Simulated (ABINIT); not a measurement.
## Run report: C, geometry relaxation (part 2 of 5)

Continued. System: C (8 atoms in the cell). Method: Kohn-Sham DFT of a periodic cell, PBEsol, JTH PAW PBE v2.0, no spin polarisation (ABINIT 10.8.3); cutoff 517.02 eV, 10×10×3 k-mesh, fermi-dirac of 0.05 eV. The structure derives from an entry of the Crystallography Open Database.

Geometry of the input (Å; fractional positions):
```
2.5221  0.0000  0.0000
-1.2611  2.1842  0.0000
0.0000  0.0000  8.2371
C  0.6667  0.3333  0.8438
C  0.3333  0.6667  0.3438
C  0.6667  0.3333  0.6562
C  0.3333  0.6667  0.1562
C  0.0000  0.0000  0.9062
C  0.0000  0.0000  0.4062
C  0.0000  0.0000  0.5938
C  0.0000  0.0000  0.0938
```

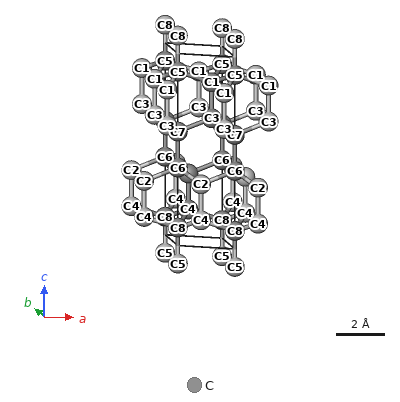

**Figure 1.** The starting structure (ball-and-stick view of the cell of the calculation, seen slightly off an axis; neighbours outside the cell are drawn fainter; atoms are numbered from 1 in the order of the input). An atom can appear more than once, as a periodic image.

**The program's output, continued**
```
 Cartesian coordinates (xcart) [bohr]
  2.38303913027134E+00  1.37584828428864E+00  1.31336969641308E+01
  8.04670926971874E-10  2.75169656718864E+00  5.35076543353078E+00
  2.38303913027134E+00  1.37584828428864E+00  1.02150976381842E+01
  8.04670926971874E-10  2.75169656718864E+00  2.43216610758422E+00
  8.38004100814191E-10  1.38864379293786E-09  1.41065634061130E+01
  8.38004100814191E-10  1.38864379293786E-09  6.32363187551296E+00
  8.38004100814191E-10  1.38864379293786E-09  9.24223119620203E+00
  8.38004100814191E-10  1.38864379293786E-09  1.45929966560203E+00
 Reduced coordinates (xred)
  6.66666667010710E-01  3.33333333669767E-01  8.43750000401088E-01
  3.33333333677377E-01  6.66666667003100E-01  3.43750000401088E-01
  6.66666667010710E-01  3.33333333669767E-01  6.56250000274428E-01
  3.33333333677377E-01  6.66666667003100E-01  1.56250000274428E-01
  3.44043441883694E-10  3.36433362650250E-10  9.06250000443307E-01
  3.44043441883694E-10  3.36433362650250E-10  4.06250000443307E-01
  3.44043441883694E-10  3.36433362650250E-10  5.93750000232208E-01
  3.44043441883694E-10  3.36433362650250E-10  9.37500002322087E-02
 Cartesian forces (fcart) [Ha/bohr]; max,rms= 6.45082E-03 3.67425E-03 (free atoms)
  4.27251261812155E-28 -3.52682133594494E-28  6.45081582373193E-03
 -5.29650324560523E-29 -7.54291268398772E-29  6.45081582373193E-03
  8.82750540934205E-29 -2.65021256451486E-29 -6.45081582373193E-03
 -2.47170151461577E-29  1.21298190457660E-27 -6.45081582373193E-03
 -2.47170151461577E-29 -4.83154136781349E-28  6.27596548386251E-03
 -8.15661499823205E-28 -5.48390138381621E-28  6.27596548386251E-03
  8.82750540934205E-29 -9.17381272358389E-29 -6.27596548386251E-03
  3.14259192572577E-28  3.64913883901731E-28 -6.27596548386251E-03
 Gradient of E wrt nuclear positions in reduced coordinates (gred)
 -2.03631295001050E-27  2.47386779877309E-27 -1.00412515745233E-01
  2.52435489670724E-28  1.85119359091864E-28 -1.00412515745233E-01
 -4.20725816117873E-28  3.19751620249584E-28  1.00412515745233E-01
  1.17803228513004E-28 -5.06553882605919E-27  1.00412515745233E-01
  1.17803228513004E-28  1.93533875414222E-27 -9.76908192986216E-02
  3.88750654092915E-27  3.19751620249583E-28 -9.76908192986216E-02
 -4.20725816117873E-28  5.89016142565022E-28  9.76908192986216E-02
 -1.49778390537963E-27 -7.57306469012171E-28  9.76908192986216E-02
 Scale of Primitive Cell (acell) [bohr]
  1.00000000000000E+00  1.00000000000000E+00  1.00000000000000E+00
 Real space primitive translations (rprimd) [bohr]
  4.76607825890000E+00  0.00000000000000E+00  0.00000000000000E+00
 -2.38303912950000E+00  4.12754484870000E+00  0.00000000000000E+00
  0.00000000000000E+00  0.00000000000000E+00  1.55658630612000E+01
 Unitary Cell Volume (ucvol) [Bohr^3]=  3.06214798802223E+02
 Angles (23,13,12)= [degrees]
  9.00000000000000E+01  9.00000000000000E+01  1.20000000000112E+02
 Lengths [Bohr]
  4.76607825890000E+00  4.76607825898380E+00  1.55658630612000E+01
 Stress tensor in cartesian coordinates (strten) [Ha/bohr^3]
  3.02198631232974E-04  1.48327287589611E-13  0.00000000000000E+00
  1.48327287589611E-13  3.02198630830152E-04  0.00000000000000E+00
  0.00000000000000E+00  0.00000000000000E+00 -1.20811665685738E-04
 Total energy (etotal) [Ha]= -4.58192291389873E+01

--- Iteration: ( 2/60) Internal Cycle: (1/1)
--------------------------------------------------------------------------------

---SELF-CONSISTENT-FIELD CONVERGENCE--------------------------------------------

--- !BeginCycle
iteration_state: {dtset: 1, itime: 2, icycle: 1, }
solver: {iscf: 17, nstep: 100, nline: 4, wfoptalg: 10, }
tolerances: {tolvrs: 1.00E-09, }
...

     iter   Etot(hartree)      deltaE(h)  residm     nres2
 ETOT  1  -45.820403745103    -4.582E+01 6.498E-03 4.828E-01
 ETOT  2  -45.820025522467     3.782E-04 3.391E-04 2.297E-02
 ETOT  3  -45.819979273443     4.625E-05 9.829E-05 2.192E-03
 ETOT  4  -45.819976914102     2.359E-06 1.020E-04 5.352E-05
 ETOT  5  -45.819977048349    -1.342E-07 5.362E-05 1.887E-06
 ETOT  6  -45.819977048468    -1.183E-10 7.296E-05 5.175E-08
 ETOT  7  -45.819977048591    -1.237E-10 3.426E-05 3.244E-09
 ETOT  8  -45.819977048595    -3.688E-12 6.328E-05 1.571E-10

 At SCF step    8       nres2   =  1.57E-10 < tolvrs=  1.00E-09 =>converged.

 Cartesian components of stress tensor (hartree/bohr^3)
  sigma(1 1)= -9.48286367E-05  sigma(3 2)=  0.00000000E+00
  sigma(2 2)= -9.48286371E-05  sigma(3 1)=  0.00000000E+00
  sigma(3 3)=  1.94563034E-05  sigma(2 1)=  1.47798453E-13

--- !ResultsGS
iteration_state: {dtset: 1, itime: 2, icycle: 1, }
comment   : Summary of ground state results
lattice_vectors:
- [  4.7228692,   0.0000000,   0.0000000, ]
- [ -2.3614346,   4.0901247,   0.0000000, ]
- [  0.0000000,   0.0000000,  15.6222792, ]
lattice_lengths: [   4.72287,    4.72287,   15.62228, ]
lattice_angles: [ 90.000,  90.000, 120.000, ] # degrees, (23, 13, 12)
lattice_volume:   3.0177750E+02
convergence: {deltae: -3.688E-12, res2:  1.571E-10, residm:  6.328E-05, diffor: null, }
etotal    :  -4.58199770E+01
entropy   :   0.00000000E+00
fermie    :   4.93755584E-01
cartesian_stress_tensor: # hartree/bohr^3
- [ -9.48286367E-05,   1.47798453E-13,   0.00000000E+00, ]
- [  1.47798453E-13,  -9.48286371E-05,   0.00000000E+00, ]
- [  0.00000000E+00,   0.00000000E+00,   1.94563034E-05, ]
pressure_GPa:   1.6692E+00
xred      :
- [  6.6667E-01,   3.3333E-01,   8.4416E-01,  C]
- [  3.3333E-01,   6.6667E-01,   3.4416E-01,  C]
- [  6.6667E-01,   3.3333E-01,   6.5584E-01,  C]
- [  3.3333E-01,   6.6667E-01,   1.5584E-01,  C]
- [  3.4404E-10,   3.3643E-10,   9.0665E-01,  C]
- [  3.4404E-10,   3.3643E-10,   4.0665E-01,  C]
- [  3.4404E-10,   3.3643E-10,   5.9335E-01,  C]
- [  3.4404E-10,   3.3643E-10,   9.3347E-02,  C]
cartesian_forces: # hartree/bohr
- [  1.06899209E-29,  -5.96610107E-29,   1.80702897E-03, ]
- [ -2.17361724E-28,  -1.91326690E-28,   1.80702897E-03, ]
- [  1.06899209E-29,  -5.96610107E-29,  -1.80702897E-03, ]
- [  1.06899209E-29,   4.67001705E-28,  -1.80702897E-03, ]
- [  8.19560600E-29,  -5.61636411E-28,   3.58563166E-03, ]
- [ -2.31614952E-28,  -4.13512523E-28,   3.58563166E-03, ]
- [  7.23351313E-28,   5.82209174E-28,  -3.58563166E-03, ]
- [ -3.88400458E-28,   2.36586767E-28,  -3.58563166E-03, ]
force_length_stats: {min:   1.80702897E-03, max:   3.58563166E-03, mean:   2.69633031E-03, }
...

 Integrated electronic density in atomic spheres:
 ------------------------------------------------
 Atom  Sphere_radius  Integrated_density
    1        1.50737          2.66506892
    2        1.50737          2.66506892
    3        1.50737          2.66506892
    4        1.50737          2.66506892
    5        1.50737          2.67144811
    6        1.50737          2.67144811
    7        1.50737          2.67144811
    8        1.50737          2.67144811

---OUTPUT-----------------------------------------------------------------------

 Cartesian coordinates (xcart) [bohr]
  2.36143459538546E+00  1.36337490024807E+00  1.31877722741741E+01
  7.97375809914746E-10  2.72674979912008E+00  5.37663267591021E+00
  2.36143459538546E+00  1.36337490024807E+00  1.02456465311707E+01
  7.97375809914746E-10  2.72674979912008E+00  2.43450693290679E+00
  8.30406790052244E-10  1.37605440534137E-09  1.41639892405580E+01
  8.30406790052244E-10  1.37605440534137E-09  6.35284964229407E+00
  8.30406790052244E-10  1.37605440534137E-09  9.26942956478682E+00
  8.30406790052244E-10  1.37605440534137E-09  1.45828996652293E+00
 Reduced coordinates (xred)
  6.66666667010710E-01  3.33333333669767E-01  8.44164421098377E-01
  3.33333333677377E-01  6.66666667003100E-01  3.44164421098377E-01
  6.66666667010710E-01  3.33333333669767E-01  6.55835579577139E-01
  3.33333333677377E-01  6.66666667003100E-01  1.55835579577139E-01
  3.44043441883694E-10  3.36433362650250E-10  9.06653188204833E-01
  3.44043441883694E-10  3.36433362650250E-10  4.06653188204833E-01
  3.44043441883694E-10  3.36433362650250E-10  5.93346812470683E-01
  3.44043441883694E-10  3.36433362650250E-10  9.33468124706829E-02
 Cartesian forces (fcart) [Ha/bohr]; max,rms= 3.58563E-03 1.63921E-03 (free atoms)
  1.06899208748368E-29 -5.96610107143499E-29  1.80702896739631E-03
 -2.17361724455015E-28 -1.91326689535274E-28  1.80702896739631E-03
  1.06899208748368E-29 -5.96610107143499E-29 -1.80702896739631E-03
  1.06899208748368E-29  4.67001704558295E-28 -1.80702896739631E-03
  8.19560600404155E-29 -5.61636411207726E-28  3.58563165750943E-03
 -2.31614952288131E-28 -4.13512522541093E-28  3.58563165750943E-03
  7.23351312530624E-28  5.82209173532819E-28 -3.58563165750943E-03
 -3.88400458452404E-28  2.36586766621679E-28 -3.58563165750943E-03
 Gradient of E wrt nuclear positions in reduced coordinates (gred)
 -5.04870979341447E-29  2.69264522315439E-28 -2.82299110448784E-02
  1.02657099132761E-27  2.69264522315439E-28 -2.82299110448784E-02
 -5.04870979341447E-29  2.69264522315439E-28  2.82299110448784E-02
 -5.04870979341447E-29 -1.88485165620807E-27  2.82299110448784E-02
 -3.87067750828443E-28  2.49069683141781E-27 -5.60157388495210E-02
  1.09388712190647E-27  1.14437421984061E-27 -5.60157388495210E-02
 -3.41629362687713E-27 -6.73161305788597E-28  5.60157388495210E-02
  1.83436455827393E-27 -1.88485165620807E-27  5.60157388495210E-02
 Scale of Primitive Cell (acell) [bohr]
  4.72286918914313E+00  4.72286918922617E+00  1.56222791965278E+01
 Real space primitive translations (rprimd) [bohr]
  4.72286918914313E+00  0.00000000000000E+00  0.00000000000000E+00
 -2.36143459462111E+00  4.09012469661604E+00  0.00000000000000E+00
  0.00000000000000E+00  0.00000000000000E+00  1.56222791965278E+01
 Unitary Cell Volume (ucvol) [Bohr^3]=  3.01777502986590E+02
 Angles (23,13,12)= [degrees]
  9.00000000000000E+01  9.00000000000000E+01  1.20000000000112E+02
 Lengths [Bohr]
  4.72286918914313E+00  4.72286918922617E+00  1.56222791965278E+01
 Stress tensor in cartesian coordinates (strten) [Ha/bohr^3]
 -9.48286367187627E-05  1.47798452849504E-13  0.00000000000000E+00
  1.47798452849504E-13 -9.48286371201586E-05  0.00000000000000E+00
  0.00000000000000E+00  0.00000000000000E+00  1.94563034223300E-05
 Total energy (etotal) [Ha]= -4.58199770485952E+01

 Difference of energy with previous step (new-old):
           Absolute (Ha)=-7.47910E-04
           Relative     =-1.63229E-05

--- Iteration: ( 3/60) Internal Cycle: (1/1)
--------------------------------------------------------------------------------

---SELF-CONSISTENT-FIELD CONVERGENCE--------------------------------------------

--- !BeginCycle
iteration_state: {dtset: 1, itime: 3, icycle: 1, }
solver: {iscf: 17, nstep: 100, nline: 4, wfoptalg: 10, }
tolerances: {tolvrs: 1.00E-09, }
...

     iter   Etot(hartree)      deltaE(h)  residm     nres2
 ETOT  1  -45.820127489598    -4.582E+01 4.388E-05 2.511E-02
 ETOT  2  -45.820119607174     7.882E-06 3.122E-05 1.054E-03
 ETOT  3  -45.820118135151     1.472E-06 8.482E-06 1.018E-04
 ETOT  4  -45.820118104927     3.022E-08 2.164E-05 2.312E-06
 ETOT  5  -45.820118111738    -6.811E-09 7.060E-06 7.748E-08
 ETOT  6  -45.820118111912    -1.739E-10 1.531E-05 2.522E-09
 ETOT  7  -45.820118111929    -1.765E-11 5.764E-06 1.946E-10

 At SCF step    7       nres2   =  1.95E-10 < tolvrs=  1.00E-09 =>converged.

 Cartesian components of stress tensor (hartree/bohr^3)
  sigma(1 1)= -8.77507112E-06  sigma(3 2)=  0.00000000E+00
  sigma(2 2)= -8.77507152E-06  sigma(3 1)=  0.00000000E+00
  sigma(3 3)=  1.20830169E-05  sigma(2 1)=  1.47798241E-13

--- !ResultsGS
iteration_state: {dtset: 1, itime: 3, icycle: 1, }
comment   : Summary of ground state results
lattice_vectors:
- [  4.7319235,   0.0000000,   0.0000000, ]
- [ -2.3659618,   4.0979660,   0.0000000, ]
- [  0.0000000,   0.0000000,  15.6176019, ]
lattice_lengths: [   4.73192,    4.73192,   15.61760, ]
lattice_angles: [ 90.000,  90.000, 120.000, ] # degrees, (23, 13, 12)
lattice_volume:   3.0284501E+02
convergence: {deltae: -1.765E-11, res2:  1.946E-10, residm:  5.764E-06, diffor: null, }
etotal    :  -4.58201181E+01
entropy   :   0.00000000E+00
fermie    :   4.92614589E-01
cartesian_stress_tensor: # hartree/bohr^3
- [ -8.77507112E-06,   1.47798241E-13,   0.00000000E+00, ]
- [  1.47798241E-13,  -8.77507152E-06,   0.00000000E+00, ]
- [  0.00000000E+00,   0.00000000E+00,   1.20830169E-05, ]
pressure_GPa:   5.3616E-02
xred      :
- [  6.6667E-01,   3.3333E-01,   8.4428E-01,  C]
- [  3.3333E-01,   6.6667E-01,   3.4428E-01,  C]
- [  6.6667E-01,   3.3333E-01,   6.5572E-01,  C]
- [  3.3333E-01,   6.6667E-01,   1.5572E-01,  C]
- [  3.4404E-10,   3.3643E-10,   9.0687E-01,  C]
- [  3.4404E-10,   3.3643E-10,   4.0687E-01,  C]
- [  3.4404E-10,   3.3643E-10,   5.9313E-01,  C]
- [  3.4404E-10,   3.3643E-10,   9.3132E-02,  C]
cartesian_forces: # hartree/bohr
- [  2.98745052E-28,   4.84588173E-28,   1.31337444E-03, ]
- [ -1.56485503E-28,   9.03469475E-29,   1.31337444E-03, ]
- [  1.84937413E-28,   4.18881302E-28,  -1.31337444E-03, ]
- [  7.11297742E-29,   9.03469475E-29,  -1.31337444E-03, ]
- [  1.84937413E-28,   1.73301872E-27,   1.48155261E-03, ]
- [ -2.70293142E-28,  -1.68373857E-27,   1.48155261E-03, ]
- [  1.84937413E-28,  -3.69601149E-28,  -1.48155261E-03, ]
- [ -4.97908420E-28,  -7.63842374E-28,  -1.48155261E-03, ]
force_length_stats: {min:   1.31337444E-03, max:   1.48155261E-03, mean:   1.39746353E-03, }
...

 Integrated electronic density in atomic spheres:
 ------------------------------------------------
 Atom  Sphere_radius  Integrated_density
    1        1.50737          2.66532181
    2        1.50737          2.66532181
    3        1.50737          2.66532181
    4        1.50737          2.66532181
    5        1.50737          2.67480676
    6        1.50737          2.67480676
    7        1.50737          2.67480676
    8        1.50737          2.67480676

---OUTPUT-----------------------------------------------------------------------
```

Run time: the PBEsol cell relaxation behind this (8 atoms in its input) needed 3 min of wall time on one thread of Arm Neoverse V2. Launch command: `abinit run.abi > log 2>&1`. The host was shared with other jobs, which can slow a run.
